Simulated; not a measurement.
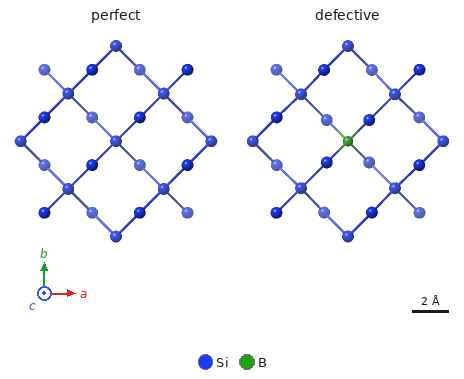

Left: perfect Si. Right: the same region with one point defect, after relaxing the atoms in a supercell of 54 sites. Style: ball-and-stick. Shown: the atoms within 6.0 Å of one point, in a slice 4.2 Å thick across the line of sight, along the c axis.

Theory: DFT, PBE, plane-wave PAW, default files, scalar-relativistic, frozen cores. Set-up: plane-wave cutoff 420 eV; k-point mesh 3 × 3 × 3; occupations fermi dirac; smearing width 0.01 eV; collinear spin. The axes drawn are those of the host's conventional cell.

Q: What kind of defect was made?

A: A silicon atom is replaced by boron.

The charge state of the cell is 0.

Q: How does the lattice respond?

A: In the host the Si atom has 4 Si at 2.35 Å; the B atom ends with 4 Si at 2.09 Å. Of the host's atoms, a silicon atom moves furthest from its site, by 0.26 Å. The cell ends without a net magnetic moment. Relaxing the atoms from the host's sites lowers the energy by 1.34 eV.

Cost: the run behind this (54 atoms in its input) took 2.3 min of wall time on 4 threads of Intel Xeon 6975P-C (Granite Rapids), with a peak memory of 4.1 GiB. The machine was shared, so the time is rough. The program was a development build.
